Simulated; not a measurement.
# Two runs on ZrN

System: ZrN (Fm-3m, 2 atoms in the cell).
Method of run A: Kohn-Sham DFT of a periodic cell, RPBE with D4, all-electron LAPW, scalar-relativistic, no spin polarisation.

The structure derives from an entry of the Crystallography Open Database. Text and figures count atoms from 1; the logs count them from 0 in places.

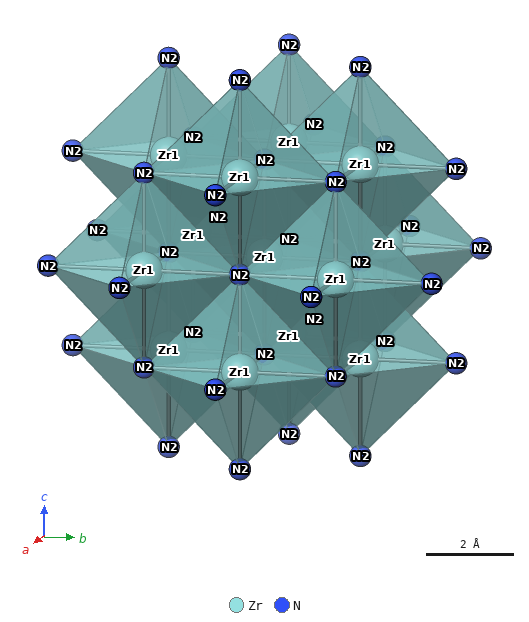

**Figure 1.** The structure as given in the input (polyhedral view of the cell 4 times as large as that of the calculation, set on its symmetry axes, seen slightly off an axis; polyhedra are completed across the faces of the cell; atoms are numbered from 1 in the order of the input).

**The input, run A**
```yaml
crystal:
  lattice:
    - [0.0, 2.3, 2.3]
    - [2.3, 0.0, 2.3]
    - [2.3, 2.3, 0.0]
  atoms:
    - { symbol: Zr, position: [0.5, 0.5, 0.5] }
    - { symbol: "N", position: [0.0, 0.0, 0.0] }
kpoints:
  mp_grid: { grid: [10, 10, 10] }
scf:
  occupations: { method: fermi_dirac, width: 0.05 }
hamiltonian:
  xc: rpbe
  dispersion: d4
  pseudopotentials: { kind: all_electron, lapw: { basis_error: 0.001 } }
output:
  forces: true
  stress: true
relax:
  f_tol: 0.01
  max_steps: 60
  cell: {}
```

Command:
```bash
dft run input.yaml --threads 1 --pin off --max-ram 3072MiB --backend cpu --events-out ev --progress --plain --runs-dir out
```

Hardware: 1 thread of Arm Neoverse V1, 24 GiB of memory available, shared host.

**Output, shortened to warnings, some set-up lines, iterations and results (run A)**
```
Basis set: ecut = 296.77894519261895 eV, 283 PW (Γ), exchange–correlation at level 2
Symmetry: 48 space group operations
k-points: 47 of 1000
Initial density: superposition of atomic densities (chi_scale 0.1, normalization cell, long waves kept (reshape's long-wave potential 0.00 eV rms))
[...]
SCF iter   1: F=—  HF=-99432.016110 eV  |F-HF|=—  |Δ(HF+E_count)|=         —  Δρ=1.19e-1  dr2=4.69e0  ethr=1.27e-2  ⟨swp⟩=2.0  Hψ=7196  notcnv=0
SCF iter   2: F=—  HF=-99430.057468 eV  |F-HF|=—  |Δ(HF+E_count)|=    1.96e0  Δρ=1.98e-2  dr2=7.97e-2  ethr=2.17e-4  ⟨swp⟩=2.0  Hψ=5348  notcnv=0
SCF iter   3: F=—  HF=-99430.044593 eV  |F-HF|=—  |Δ(HF+E_count)|=   1.29e-2  Δρ=3.13e-2  dr2=3.59e-1  ethr=2.16e-4  ⟨swp⟩=3.0  Hψ=3549  notcnv=0
SCF iter   4: F=—  HF=-99430.025305 eV  |F-HF|=—  |Δ(HF+E_count)|=         —  Δρ=7.39e-3  dr2=8.85e-3  ethr=2.16e-4  ⟨swp⟩=2.6  Hψ=3476  notcnv=0
SCF iter   5: F=—  HF=-99430.017098 eV  |F-HF|=—  |Δ(HF+E_count)|=   8.21e-3  Δρ=1.84e-3  dr2=9.25e-4  ethr=2.39e-5  ⟨swp⟩=2.9  Hψ=3491  notcnv=0
[... 25 lines ...]
relax step   4: F+E_penalty+E_count = -99430.02913246 eV  Δ(F+E_penalty+E_count) = -7.825e-6 eV  max|allowed force component| = 9.368e-31 eV/Å  Δτ_max = 0.0000 Å  P = -0.003 …
SCF iter   1: F=—  HF=-99430.029141 eV  |F-HF|=—  |Δ(HF+E_count)|=         —  Δρ=1.07e-5  dr2=3.07e-8  ethr=8.19e-11  ⟨swp⟩=3.1  Hψ=5584  notcnv=0
SCF iter   2: F=-99430.029132 eV  HF=-99430.029132 eV  |F-HF|=7.71e-10  |Δ(HF+E_count)|=   8.96e-6  Δρ=5.32e-6  dr2=5.65e-9  ethr=8.19e-11  ⟨swp⟩=3.0  Hψ=3592  notcnv=0
SCF 5 converged in 2 iterations: F = -99430.029132 eV  dr2 = 5.65e-9
relax step   5: F+E_penalty+E_count = -99430.02913250 eV  Δ(F+E_penalty+E_count) = -3.293e-8 eV  max|allowed force component| = 1.048e-30 eV/Å  Δτ_max = 0.0000 Å  P = -0.004 …
basis re-selected at this cell: Δ(F+E_penalty+E_count) = -3.293e-8 eV, ΔP = -0.001 GPa vs the last step (what re-selecting the basis moved, after the strain that the cell walked since its last selection, with what the two solves' SCF thresholds leave and, on support functions, any second-order …
SCF converged after 2 iterations
Free energy (F): -99430.029132 eV
Harris-Foulkes:  -99430.029132 eV  (|F-HF|=7.71e-10)
Internal energy: -99430.022877 eV  (E = F + TS)
E sigma→0 (E₀):  -99430.026005 eV
Entropy (-TS):   -0.006255 eV (-3.128 meV/atom)
Fermi energy:    19.921359 eV
--- Per-component energies (eV) ---
  E_band       = -4712.797790
  E_kinetic    = 102652.307763
  E_xc         = -3309.300435
  E_electrostatic = -198771.902879  (all electrons and nuclei)
  E_disp       = -1.127326  (pairwise vdW)
  E_smearing   = -0.006255  (= −TS)
  E_closure    = 0.000000  (closes the sum)
  E_atoms      = -99410.712618  (free atoms, spherical and without spin; not in F)
  Σ components = -99430.029132   (vs F -99430.029132, Δ=0.00e0)
  Basis errors (estimates in eV, not in F): energy 4.2e-4 per atom: plane waves 3.9e-4 (2.1e-4 summed), levels above the bands 2.0e-18, relativity 3.0e-8, radial functions 3.3e-5, core shells 8.2e-14; eigenvalues (radial functions only) 7.3e-7; not estimated: angular momenta, meshes, grids; target …
--- Forces (eV/Å), atoms counted from 1 ---
  atom   1  Zr     0.00000000    -0.00000000    -0.00000000
  atom   2  N      0.00000000     0.00000000     0.00000000
  max |Σ_I F_I| component: 2.11e-30 eV/Å
--- Stress (GPa, compression-positive) ---
       -0.004270       0.000000      -0.000000
        0.000000      -0.004270      -0.000000
       -0.000000      -0.000000      -0.004270
  P = ⅓ Tr σ = -0.0043 GPa (-0.043 kbar)
--- Relaxed structure (4 steps of the walk, 4 accepted, 1 SCFs on fresh bases) ---
  F+E_penalty+E_count = -99430.02913250 eV   max|allowed force component| = 1.048e-30 eV/Å   (the final SCF, on the basis selected at the relaxed cell)
  cell:  # Å, volume = 23.6981 Å³
    - [2.808904692309021e-33, 2.2797869833853097, 2.2797869833853097]
    - [2.2797869833853097, 5.057156742648873e-33, 2.2797869833853097]
    - [2.2797869833853097, 2.2797869833853097, 3.127365444364996e-33]
  atoms:
    - { symbol: Zr, position: [0.5, 0.5, 0.5] }
[...]
```

For run B the input was changed thus:
```diff
-  dispersion: d4
+  dispersion: d3bj
-  f_tol: 0.01
+  f_tol: 0.005
```

Predict how the results change.

The total energies belong to different models, so their difference says nothing on which is more stable or more accurate. The volume per atom goes from 11.85 to 10.70 Å³. The SCF takes 31 iterations over all geometry steps against 25.

**Output, shortened to warnings, some set-up lines, iterations and results (run B)**
```
Basis set: ecut = 296.77894519261895 eV, 283 PW (Γ), exchange–correlation at level 2
Symmetry: 48 space group operations
k-points: 47 of 1000
Initial density: superposition of atomic densities (chi_scale 0.1, normalization cell, long waves kept (reshape's long-wave potential 0.00 eV rms))
[...]
SCF iter   1: F=—  HF=-99435.873968 eV  |F-HF|=—  |Δ(HF+E_count)|=         —  Δρ=1.19e-1  dr2=4.69e0  ethr=1.27e-2  ⟨swp⟩=2.0  Hψ=7196  notcnv=0
SCF iter   2: F=—  HF=-99433.915325 eV  |F-HF|=—  |Δ(HF+E_count)|=    1.96e0  Δρ=1.98e-2  dr2=7.97e-2  ethr=2.17e-4  ⟨swp⟩=2.0  Hψ=5348  notcnv=0
SCF iter   3: F=—  HF=-99433.902451 eV  |F-HF|=—  |Δ(HF+E_count)|=   1.29e-2  Δρ=3.13e-2  dr2=3.59e-1  ethr=2.16e-4  ⟨swp⟩=3.0  Hψ=3549  notcnv=0
SCF iter   4: F=—  HF=-99433.883163 eV  |F-HF|=—  |Δ(HF+E_count)|=         —  Δρ=7.39e-3  dr2=8.85e-3  ethr=2.16e-4  ⟨swp⟩=2.6  Hψ=3476  notcnv=0
SCF iter   5: F=—  HF=-99433.874955 eV  |F-HF|=—  |Δ(HF+E_count)|=   8.21e-3  Δρ=1.84e-3  dr2=9.25e-4  ethr=2.39e-5  ⟨swp⟩=2.9  Hψ=3491  notcnv=0
[... 33 lines ...]
relax step   5: F+E_penalty+E_count = -99434.22750454 eV  Δ(F+E_penalty+E_count) = -5.619e-7 eV  max|allowed force component| = 1.257e-30 eV/Å  Δτ_max = 0.0000 Å  P = +0.002 …
SCF iter   1: F=—  HF=-99434.227512 eV  |F-HF|=—  |Δ(HF+E_count)|=         —  Δρ=7.78e-6  dr2=1.38e-8  ethr=3.76e-11  ⟨swp⟩=3.0  Hψ=5579  notcnv=0
SCF iter   2: F=-99434.227506 eV  HF=-99434.227506 eV  |F-HF|=2.71e-9  |Δ(HF+E_count)|=   6.56e-6  Δρ=4.93e-6  dr2=5.27e-9  ethr=3.72e-11  ⟨swp⟩=3.0  Hψ=3481  notcnv=0
SCF 6 converged in 2 iterations: F = -99434.227506 eV  dr2 = 5.27e-9
relax step   6: F+E_penalty+E_count = -99434.22750563 eV  Δ(F+E_penalty+E_count) = -1.088e-6 eV  max|allowed force component| = 1.816e-30 eV/Å  Δτ_max = 0.0000 Å  P = +0.001 …
basis re-selected at this cell: Δ(F+E_penalty+E_count) = -1.088e-6 eV, ΔP = -0.001 GPa vs the last step (what re-selecting the basis moved, after the strain that the cell walked since its last selection, with what the two solves' SCF thresholds leave and, on support functions, any second-order …
SCF converged after 2 iterations
Free energy (F): -99434.227506 eV
Harris-Foulkes:  -99434.227506 eV  (|F-HF|=2.71e-9)
Internal energy: -99434.221872 eV  (E = F + TS)
E sigma→0 (E₀):  -99434.224689 eV
Entropy (-TS):   -0.005634 eV (-2.817 meV/atom)
Fermi energy:    22.131321 eV
--- Per-component energies (eV) ---
  E_band       = -4621.041509
  E_kinetic    = 102665.431071
  E_xc         = -3312.120871
  E_electrostatic = -198781.830639  (all electrons and nuclei)
  E_disp       = -5.701434  (pairwise vdW)
  E_smearing   = -0.005634  (= −TS)
  E_closure    = 0.000000  (closes the sum)
  E_atoms      = -99410.712618  (free atoms, spherical and without spin; not in F)
  Σ components = -99434.227506   (vs F -99434.227506, Δ=0.00e0)
  Basis errors (estimates in eV, not in F): energy 4.3e-4 per atom: plane waves 4.0e-4 (2.2e-4 summed), levels above the bands 1.9e-20, relativity 3.2e-8, radial functions 2.6e-5, core shells 9.1e-14; eigenvalues (radial functions only) 8.4e-7; not estimated: angular momenta, meshes, grids; target …
--- Forces (eV/Å), atoms counted from 1 ---
  atom   1  Zr     0.00000000    -0.00000000     0.00000000
  atom   2  N     -0.00000000    -0.00000000    -0.00000000
  max |Σ_I F_I| component: 2.94e-30 eV/Å
--- Stress (GPa, compression-positive) ---
        0.000861      -0.000000      -0.000000
       -0.000000       0.000861      -0.000000
       -0.000000      -0.000000       0.000861
  P = ⅓ Tr σ = 0.0009 GPa (0.009 kbar)
--- Relaxed structure (5 steps of the walk, 5 accepted, 1 SCFs on fresh bases) ---
  F+E_penalty+E_count = -99434.22750563 eV   max|allowed force component| = 1.816e-30 eV/Å   (the final SCF, on the basis selected at the relaxed cell)
  cell:  # Å, volume = 21.3931 Å³
    - [7.958034845033677e-34, 2.2033384786242762, 2.2033384786242762]
    - [2.2033384786242762, 3.84989272729175e-34, 2.2033384786242762]
    - [2.2033384786242762, 2.2033384786242762, 2.515839941242198e-34]
  atoms:
    - { symbol: Zr, position: [0.5, 0.5, 0.5] }
[...]
```

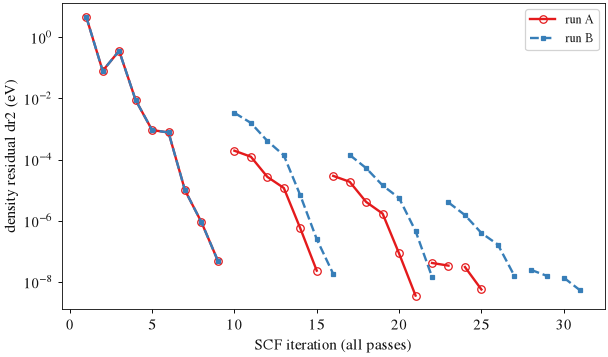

**Figure 2.** Convergence of the two runs: density residual dr2 against the SCF iteration. A break in a curve parts two SCF passes. Run A takes 25 iterations in all, and run B takes 31.

**The two runs side by side**

| quantity | run A | run B |
| --- | --- | --- |
| outcome | converged | converged |
| free energy per atom (eV) | −49715.0146 | −49717.1138 |
| energy per atom, smearing taken to zero (eV) | −49715.0130 | −49717.1123 |
| pressure (GPa) | 0.00 | 0.00 |
| volume per atom (Å³) | 11.85 | 10.70 |
| largest force (eV/Å) | 0.000 | 0.000 |
| SCF iterations | 25 | 31 |
| irreducible k-points | 47 | 47 |
| wall time (shared host) | 26 s | 29 s |

For both runs: The cell holds an odd number of electrons but the run has no spin polarisation.
